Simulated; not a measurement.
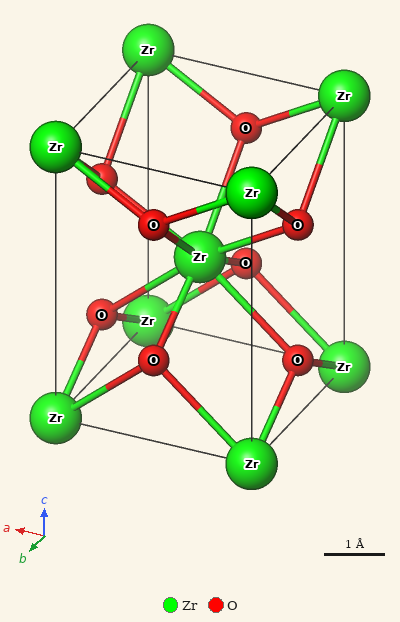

**Figure 1.** The starting structure (ball-and-stick view of the cell of the calculation, seen at an oblique angle).

Geometry relaxation, with input and output: ZrO2 (part 1 of 3)

System: ZrO2 (P4₂/nmc, 6 atoms in the cell).
Method: DFT with PBE, PAW plane waves, spin–orbit coupling.

The structure derives from an entry of the Crystallography Open Database.

### Log
```
Warning: checkpoint.read: basis.xc_grid differs: saved 1, current 2 (points along each axis for each point of the dense box; where the key is left out runs that use forces, runs that use the stress, dielectric runs by a finite field, finite-displacement phonons, runs of phonons.displacement_patterns under a GGA or a meta-GGA, phonons by method: dfpt, dielectric runs by the response, runs on support functions, runs on PAW files under a meta-GGA or a hybrid on one, runs at kind: all_electron or under a hybrid on a GGA, runs under a text's formulas of a gradient, and runs on PAW files that evaluate rPW86 or Becke's exchange or LYP's correlation can take a finer level, which can go by the root key accuracy; a number is taken as typed: the saved number, typed, holds this deck to the state's level, where the deck is accepted there); the SCF iterates at this deck's level from the saved density; a trajectory continued from that state goes on on another energy surface; basis.xc_grid: 1, typed and accepted, keeps it on the saved one
Engine: dft, aarch64-unknown-linux-gnu
Pseudopotentials: kind: paw_fr
Pseudopotential: Zr, paw_fr, valence charge 12, recommended cutoff 420 eV (normal), Zr.paw#standard-fr
Pseudopotential: O, paw_fr, valence charge 6, recommended cutoff 420 eV (normal), O.paw#standard-fr
Functional definition: PBE
  parameter kappa = 0.804
  parameter beta = 0.06672455060314922
  exchange = pbe_x(kappa = kappa, mu = beta*pi^2/3)
  correlation = pbe_c(beta = beta)
non-collinear run that drives no moment, with spin-orbit: no starting moment large enough to seed its density (crystal.atoms[].spin), no starting occupations that ask for one, no magnetisation constraint and no magnetic field, so the semilocal B_xc is pinned to zero
Crystal: 6 atoms, lattice volume = 68.568 Å³
Basis set: ecut = 420 eV, 1329 PW (Γ), exchange–correlation on 50×50×72 points (8 copies of the dense FFT grid, shifted against one another)
Bands: 60, of which v1, the nominal top of the filled ones, is band 48 counted from 1 (47 counted from 0)
Symmetry: 16 space group operations + 16 with time reversal
Magnetic group: BNS 137.508 (UNI 1168), of the structure as read, at distance tolerance 1.2e-3 Å
k-points: 30 of 144
Projection manifold: j_resolved (fully-relativistic pseudo-atomic orbitals)
Non-local potential: Zr, projectors of the file, l = 0: 3, l = 1: 4, l = 2: 4, l = 3: 4
Non-local potential: O, projectors of the file, l = 0: 2, l = 1: 4, l = 2: 2
PAW form: soft (Blöchl's): semilocal exchange-correlation on the pseudo side does not see the compensation charge
PAW one-centre angular grid: Zr, 590 points (default); XC on 64 Gauss nodes
PAW one-centre angular grid: O, 110 points (default); XC on 64 Gauss nodes
Initial density: read from a saved state, or passed on in memory by an earlier SCF of this step, an earlier step, the calling program or the single point that the run made first
Initial wavefunctions: pseudopotential atomic-orbital guess
Functional: x = pbe(κ = 0.804, μ = 0.2195149727645171), c = pbe(β = 0.06672455060314922)
iter 1 solved again at ethr=7.44e-7 eV; its pass at ethr=3.10e-3 eV (dr2=3.57e-4 eV) is discarded
SCF iter   1: F=—  HF=-10649.535020 eV  |F-HF|=—  |Δ(HF+E_count)|=         —  Δρ=2.57e-3  dr2=3.56e-4  dr2_m=0.00e0 (ungated)  ethr=7.44e-7  |M|=0.00e0 ∫|m|=0.00e0 μB  |m|>n=0.0e0 m-floor=0.0e0 τ_xc=0.0e0  β_m=0.30  ⟨swp⟩=3.0  Hψ=6291  notcnv=0
preconditioner: auto → Resta (q_TF=auto, 2.571 Å⁻¹)  ε∞=4.2  [insulator: Δε(μ)=3.959 eV  Ē_g=16.614 eV  σ=0.015 eV  W_gap=1.00  n_scr=20 (ndim 8)  ℏωp=29.7 eV  f_vac=0.024  D(μ)=0.00/eV (n_scr^D=0)  ε∞_Penn≈4.2]
spin=Noncollinear: Resta preconditioning applied to the charge; magnetization (m_x, m_y, m_z) channels mix plain (no charge-response kernel on spin).
SCF iter   2: F=—  HF=-10649.538780 eV  |F-HF|=—  |Δ(HF+E_count)|=   3.76e-3  Δρ=1.83e-3  dr2=1.87e-4  dr2_m=0.00e0 (ungated)  ethr=7.41e-7  |M|=0.00e0 ∫|m|=0.00e0 μB  |m|>n=0.0e0 m-floor=0.0e0 τ_xc=0.0e0  β_m=0.65  ⟨swp⟩=2.3  Hψ=1322  notcnv=0
SCF iter   3: F=—  HF=-10649.542698 eV  |F-HF|=—  |Δ(HF+E_count)|=   3.92e-3  Δρ=1.38e-4  dr2=9.88e-6  dr2_m=0.00e0 (ungated)  ethr=3.90e-7  |M|=0.00e0 ∫|m|=0.00e0 μB  |m|>n=0.0e0 m-floor=0.0e0 τ_xc=0.0e0  β_m=0.59  ⟨swp⟩=2.0  Hψ=1740  notcnv=0
SCF iter   4: F=—  HF=-10649.542698 eV  |F-HF|=—  |Δ(HF+E_count)|=   2.09e-7  Δρ=5.19e-5  dr2=1.66e-6  dr2_m=0.00e0 (ungated)  ethr=2.06e-8  |M|=0.00e0 ∫|m|=0.00e0 μB  |m|>n=0.0e0 m-floor=0.0e0 τ_xc=0.0e0  β_m=0.79  ⟨swp⟩=2.0  Hψ=1274  notcnv=0
SCF iter   5: F=—  HF=-10649.542700 eV  |F-HF|=—  |Δ(HF+E_count)|=   1.89e-6  Δρ=1.57e-5  dr2=2.20e-7  dr2_m=0.00e0 (ungated)  ethr=3.46e-9  |M|=0.00e0 ∫|m|=0.00e0 μB  |m|>n=0.0e0 m-floor=0.0e0 τ_xc=0.0e0  β_m=0.90  ⟨swp⟩=2.1  Hψ=1173  notcnv=0
SCF iter   6: F=-10649.542700 eV  HF=-10649.542700 eV  |F-HF|=1.07e-8  |Δ(HF+E_count)|=   2.03e-7  Δρ=2.24e-6  dr2=3.16e-9  dr2_m=0.00e0 (ungated)  ethr=2.08e-10  |M|=0.00e0 ∫|m|=0.00e0 μB  |m|>n=0.0e0 m-floor=0.0e0 τ_xc=0.0e0  ⟨swp⟩=8.2  Hψ=5188  notcnv=0
SCF 1 converged in 6 iterations: F = -10649.542700 eV  dr2 = 3.16e-9
  greatest PAW one-centre occupation: 0.995 electrons in one spin orbital (limit 2), on the Zr atom at site 1 (counted from 0), in its partial waves of l = 0
relax step   1: F+E_penalty+E_count = -10649.54270019 eV  Δ(F+E_penalty+E_count) = +0.000e0 eV  max|allowed force component| = 1.496e-1 eV/Å  Δτ_max = 0.0000 Å  P = -0.460 GPa  Ω = 68.568 Å³  (6 SCF iters, dr2 threshold 1.00e-7 eV, accepted)
Crystal: 6 atoms, lattice volume = 68.649 Å³
Projection manifold: j_resolved (fully-relativistic pseudo-atomic orbitals)
Initial density: handed on by an earlier stage of this run
Initial wavefunctions: those handed on with the density
iter 1 solved again at ethr=2.40e-6 eV; its pass at ethr=3.10e-3 eV (dr2=1.15e-3 eV) is discarded
SCF iter   1: F=—  HF=-10649.548951 eV  |F-HF|=—  |Δ(HF+E_count)|=         —  Δρ=1.54e-3  dr2=1.16e-3  dr2_m=0.00e0 (ungated)  ethr=2.40e-6  |M|=0.00e0 ∫|m|=0.00e0 μB  |m|>n=0.0e0 m-floor=0.0e0 τ_xc=0.0e0  β_m=0.30  ⟨swp⟩=2.2  Hψ=4320  notcnv=0
preconditioner: auto → Resta (q_TF=auto, 2.570 Å⁻¹)  ε∞=4.2  [insulator: Δε(μ)=3.978 eV  Ē_g=16.625 eV  σ=0.015 eV  W_gap=1.00  n_scr=20 (ndim 8)  ℏωp=29.7 eV  f_vac=0.020  D(μ)=0.00/eV (n_scr^D=0)  ε∞_Penn≈4.2]
spin=Noncollinear: Resta preconditioning applied to the charge; magnetization (m_x, m_y, m_z) channels mix plain (no charge-response kernel on spin).
SCF iter   2: F=—  HF=-10649.548856 eV  |F-HF|=—  |Δ(HF+E_count)|=   9.49e-5  Δρ=1.12e-3  dr2=5.82e-4  dr2_m=0.00e0 (ungated)  ethr=2.40e-6  |M|=0.00e0 ∫|m|=0.00e0 μB  |m|>n=0.0e0 m-floor=0.0e0 τ_xc=0.0e0  β_m=0.63  ⟨swp⟩=1.0  Hψ=900  notcnv=0
SCF iter   3: F=—  HF=-10649.548815 eV  |F-HF|=—  |Δ(HF+E_count)|=   4.13e-5  Δρ=4.44e-4  dr2=1.12e-4  dr2_m=0.00e0 (ungated)  ethr=1.21e-6  |M|=0.00e0 ∫|m|=0.00e0 μB  |m|>n=0.0e0 m-floor=0.0e0 τ_xc=0.0e0  β_m=0.56  ⟨swp⟩=2.8  Hψ=1445  notcnv=0
SCF iter   4: F=—  HF=-10649.548797 eV  |F-HF|=—  |Δ(HF+E_count)|=   1.84e-5  Δρ=7.61e-5  dr2=2.20e-6  dr2_m=0.00e0 (ungated)  ethr=2.34e-7  |M|=0.00e0 ∫|m|=0.00e0 μB  |m|>n=0.0e0 m-floor=0.0e0 τ_xc=0.0e0  β_m=0.78  ⟨swp⟩=2.1  Hψ=1265  notcnv=0
SCF iter   5: F=-10649.548798 eV  HF=-10649.548798 eV  |F-HF|=7.46e-8  |Δ(HF+E_count)|=   1.79e-6  Δρ=2.27e-5  dr2=3.24e-7  dr2_m=0.00e0 (ungated)  ethr=1.25e-9  |M|=0.00e0 ∫|m|=0.00e0 μB  |m|>n=0.0e0 m-floor=0.0e0 τ_xc=0.0e0  ⟨swp⟩=11.2  Hψ=6435  notcnv=0
SCF 2 converged in 5 iterations: F = -10649.548798 eV  dr2 = 3.24e-7
relax step   2: F+E_penalty+E_count = -10649.54879834 eV  Δ(F+E_penalty+E_count) = -6.098e-3 eV  max|allowed force component| = 1.451e-1 eV/Å  Δτ_max = 0.0106 Å  P = -0.132 GPa  Ω = 68.649 Å³  energy of the carried Pulay correction = -3.620e-4 eV  (5 SCF iters, dr2 threshold 6.00e-7 eV, accepted)
Crystal: 6 atoms, lattice volume = 68.735 Å³
Basis set: ecut = 420 eV, 1321 PW (Γ), exchange–correlation on 50×50×72 points (8 copies of the dense FFT grid, shifted against one another)
Projection manifold: j_resolved (fully-relativistic pseudo-atomic orbitals)
iter 1 solved again at ethr=6.22e-6 eV; its pass at ethr=3.10e-3 eV (dr2=2.99e-3 eV) is discarded
SCF iter   1: F=—  HF=-10649.556601 eV  |F-HF|=—  |Δ(HF+E_count)|=         —  Δρ=2.35e-3  dr2=2.94e-3  dr2_m=0.00e0 (ungated)  ethr=6.22e-6  |M|=0.00e0 ∫|m|=0.00e0 μB  |m|>n=0.0e0 m-floor=0.0e0 τ_xc=0.0e0  β_m=0.30  ⟨swp⟩=2.2  Hψ=3828  notcnv=0
preconditioner: auto → Resta (q_TF=auto, 2.570 Å⁻¹)  ε∞=4.2  [insulator: Δε(μ)=4.014 eV  Ē_g=16.652 eV  σ=0.015 eV  W_gap=1.00  n_scr=20 (ndim 8)  ℏωp=29.7 eV  f_vac=0.020  D(μ)=0.00/eV (n_scr^D=0)  ε∞_Penn≈4.2]
spin=Noncollinear: Resta preconditioning applied to the charge; magnetization (m_x, m_y, m_z) channels mix plain (no charge-response kernel on spin).
SCF iter   2: F=—  HF=-10649.556367 eV  |F-HF|=—  |Δ(HF+E_count)|=   2.34e-4  Δρ=1.73e-3  dr2=1.50e-3  dr2_m=0.00e0 (ungated)  ethr=6.12e-6  |M|=0.00e0 ∫|m|=0.00e0 μB  |m|>n=0.0e0 m-floor=0.0e0 τ_xc=0.0e0  β_m=0.65  ⟨swp⟩=1.0  Hψ=900  notcnv=0
SCF iter   3: F=—  HF=-10649.556248 eV  |F-HF|=—  |Δ(HF+E_count)|=   1.19e-4  Δρ=6.89e-4  dr2=2.68e-4  dr2_m=0.00e0 (ungated)  ethr=3.11e-6  |M|=0.00e0 ∫|m|=0.00e0 μB  |m|>n=0.0e0 m-floor=0.0e0 τ_xc=0.0e0  β_m=0.58  ⟨swp⟩=2.3  Hψ=1387  notcnv=0
SCF iter   4: F=—  HF=-10649.556203 eV  |F-HF|=—  |Δ(HF+E_count)|=   4.51e-5  Δρ=1.04e-4  dr2=3.95e-6  dr2_m=0.00e0 (ungated)  ethr=5.59e-7  |M|=0.00e0 ∫|m|=0.00e0 μB  |m|>n=0.0e0 m-floor=0.0e0 τ_xc=0.0e0  β_m=0.79  ⟨swp⟩=2.0  Hψ=1259  notcnv=0
SCF iter   5: F=-10649.556207 eV  HF=-10649.556207 eV  |F-HF|=1.02e-7  |Δ(HF+E_count)|=   4.03e-6  Δρ=2.57e-5  dr2=4.16e-7  dr2_m=0.00e0 (ungated)  ethr=1.25e-9  |M|=0.00e0 ∫|m|=0.00e0 μB  |m|>n=0.0e0 m-floor=0.0e0 τ_xc=0.0e0  ⟨swp⟩=11.2  Hψ=6644  notcnv=0
SCF 3 converged in 5 iterations: F = -10649.556207 eV  dr2 = 4.16e-7
relax step   3: F+E_penalty+E_count = -10649.55620737 eV  Δ(F+E_penalty+E_count) = -7.409e-3 eV  max|allowed force component| = 7.289e-2 eV/Å  Δτ_max = 0.0202 Å  P = +0.572 GPa  Ω = 68.735 Å³  energy of the carried Pulay correction = -7.454e-4 eV  (5 SCF iters, dr2 threshold 6.00e-7 eV, accepted)
Crystal: 6 atoms, lattice volume = 69.596 Å³
Basis set: ecut = 420 eV, 1345 PW (Γ), exchange–correlation on 50×50×72 points (8 copies of the dense FFT grid, shifted against one another)
Projection manifold: j_resolved (fully-relativistic pseudo-atomic orbitals)
iter 1 solved again at ethr=1.81e-5 eV; its pass at ethr=3.10e-3 eV (dr2=8.67e-3 eV) is discarded
SCF iter   1: F=—  HF=-10649.556407 eV  |F-HF|=—  |Δ(HF+E_count)|=         —  Δρ=3.91e-3  dr2=8.44e-3  dr2_m=0.00e0 (ungated)  ethr=1.81e-5  |M|=0.00e0 ∫|m|=0.00e0 μB  |m|>n=0.0e0 m-floor=0.0e0 τ_xc=0.0e0  β_m=0.30  ⟨swp⟩=2.4  Hψ=4022  notcnv=0
preconditioner: auto → Resta (q_TF=auto, 2.564 Å⁻¹)  ε∞=4.2  [insulator: Δε(μ)=4.023 eV  Ē_g=16.622 eV  σ=0.015 eV  W_gap=1.00  n_scr=20 (ndim 8)  ℏωp=29.5 eV  f_vac=0.021  D(μ)=0.00/eV (n_scr^D=0)  ε∞_Penn≈4.2]
spin=Noncollinear: Resta preconditioning applied to the charge; magnetization (m_x, m_y, m_z) channels mix plain (no charge-response kernel on spin).
SCF iter   2: F=—  HF=-10649.555450 eV  |F-HF|=—  |Δ(HF+E_count)|=   9.58e-4  Δρ=2.50e-3  dr2=3.23e-3  dr2_m=0.00e0 (ungated)  ethr=1.76e-5  |M|=0.00e0 ∫|m|=0.00e0 μB  |m|>n=0.0e0 m-floor=0.0e0 τ_xc=0.0e0  β_m=0.49  ⟨swp⟩=2.5  Hψ=1268  notcnv=0
SCF iter   3: F=—  HF=-10649.555214 eV  |F-HF|=—  |Δ(HF+E_count)|=   2.35e-4  Δρ=1.05e-3  dr2=6.36e-4  dr2_m=0.00e0 (ungated)  ethr=6.73e-6  |M|=0.00e0 ∫|m|=0.00e0 μB  |m|>n=0.0e0 m-floor=0.0e0 τ_xc=0.0e0  β_m=0.61  ⟨swp⟩=1.0  Hψ=900  notcnv=0
SCF iter   4: F=—  HF=-10649.555214 eV  |F-HF|=—  |Δ(HF+E_count)|=   2.75e-7  Δρ=1.52e-4  dr2=1.20e-5  dr2_m=0.00e0 (ungated)  ethr=1.32e-6  |M|=0.00e0 ∫|m|=0.00e0 μB  |m|>n=0.0e0 m-floor=0.0e0 τ_xc=0.0e0  β_m=0.80  ⟨swp⟩=2.7  Hψ=1393  notcnv=0
SCF iter   5: F=—  HF=-10649.555231 eV  |F-HF|=—  |Δ(HF+E_count)|=   1.68e-5  Δρ=2.90e-5  dr2=5.88e-7  dr2_m=0.00e0 (ungated)  ethr=1.25e-9  |M|=0.00e0 ∫|m|=0.00e0 μB  |m|>n=0.0e0 m-floor=0.0e0 τ_xc=0.0e0  β_m=0.85  ⟨swp⟩=8.9  Hψ=6713  notcnv=0
SCF iter   6: F=-10649.555232 eV  HF=-10649.555232 eV  |F-HF|=1.05e-7  |Δ(HF+E_count)|=   6.20e-7  Δρ=9.49e-6  dr2=5.05e-8  dr2_m=0.00e0 (ungated)  ethr=1.23e-9  |M|=0.00e0 ∫|m|=0.00e0 μB  |m|>n=0.0e0 m-floor=0.0e0 τ_xc=0.0e0  ⟨swp⟩=6.0  Hψ=5461  notcnv=0
SCF 4 converged in 6 iterations: F = -10649.555232 eV  dr2 = 5.05e-8
relax step   4: F+E_penalty+E_count = -10649.55523174 eV  Δ(F+E_penalty+E_count) = +9.756e-4 eV  max|allowed force component| = 1.868e-3 eV/Å  Δτ_max = 0.0294 Å  P = -0.791 GPa  Ω = 69.596 Å³  energy of the carried Pulay correction = -4.562e-3 eV  (6 SCF iters, dr2 threshold 6.00e-7 eV, accepted)
Crystal: 6 atoms, lattice volume = 69.164 Å³
Projection manifold: j_resolved (fully-relativistic pseudo-atomic orbitals)
iter 1 solved again at ethr=2.65e-6 eV; its pass at ethr=3.10e-3 eV (dr2=1.27e-3 eV) is discarded
SCF iter   1: F=—  HF=-10649.558571 eV  |F-HF|=—  |Δ(HF+E_count)|=         —  Δρ=1.44e-3  dr2=1.17e-3  dr2_m=0.00e0 (ungated)  ethr=2.65e-6  |M|=0.00e0 ∫|m|=0.00e0 μB  |m|>n=0.0e0 m-floor=0.0e0 τ_xc=0.0e0  β_m=0.30  ⟨swp⟩=2.0  Hψ=4114  notcnv=0
preconditioner: auto → Resta (q_TF=auto, 2.567 Å⁻¹)  ε∞=4.2  [insulator: Δε(μ)=4.065 eV  Ē_g=16.661 eV  σ=0.015 eV  W_gap=1.00  n_scr=20 (ndim 8)  ℏωp=29.6 eV  f_vac=0.019  D(μ)=0.00/eV (n_scr^D=0)  ε∞_Penn≈4.2]
spin=Noncollinear: Resta preconditioning applied to the charge; magnetization (m_x, m_y, m_z) channels mix plain (no charge-response kernel on spin).
SCF iter   2: F=—  HF=-10649.558412 eV  |F-HF|=—  |Δ(HF+E_count)|=   1.59e-4  Δρ=8.58e-4  dr2=3.88e-4  dr2_m=0.00e0 (ungated)  ethr=2.44e-6  |M|=0.00e0 ∫|m|=0.00e0 μB  |m|>n=0.0e0 m-floor=0.0e0 τ_xc=0.0e0  β_m=0.45  ⟨swp⟩=2.5  Hψ=1245  notcnv=0
SCF iter   3: F=—  HF=-10649.558383 eV  |F-HF|=—  |Δ(HF+E_count)|=   2.88e-5  Δρ=3.92e-4  dr2=8.76e-5  dr2_m=0.00e0 (ungated)  ethr=8.08e-7  |M|=0.00e0 ∫|m|=0.00e0 μB  |m|>n=0.0e0 m-floor=0.0e0 τ_xc=0.0e0  β_m=0.63  ⟨swp⟩=1.0  Hψ=900  notcnv=0
SCF iter   4: F=—  HF=-10649.558384 eV  |F-HF|=—  |Δ(HF+E_count)|=   9.82e-7  Δρ=5.66e-5  dr2=1.80e-6  dr2_m=0.00e0 (ungated)  ethr=1.82e-7  |M|=0.00e0 ∫|m|=0.00e0 μB  |m|>n=0.0e0 m-floor=0.0e0 τ_xc=0.0e0  β_m=0.82  ⟨swp⟩=2.1  Hψ=1464  notcnv=0
SCF iter   5: F=-10649.558386 eV  HF=-10649.558386 eV  |F-HF|=1.26e-7  |Δ(HF+E_count)|=   1.95e-6  Δρ=1.18e-5  dr2=1.23e-7  dr2_m=0.00e0 (ungated)  ethr=1.25e-9  |M|=0.00e0 ∫|m|=0.00e0 μB  |m|>n=0.0e0 m-floor=0.0e0 τ_xc=0.0e0  ⟨swp⟩=10.2  Hψ=6246  notcnv=0
SCF 5 converged in 5 iterations: F = -10649.558386 eV  dr2 = 1.23e-7
```

Time and hardware: the run behind this (6 atoms in its input) took 4.3 min on 2 threads of Arm Neoverse N1, with a peak memory of 0.66 GiB. Launch command: `dft run input.yaml --threads 2 --pin off --max-ram 2560MiB --backend cpu --events-out ev --progress --plain --runs-dir out`. The host was shared with other jobs. The program was a development build.
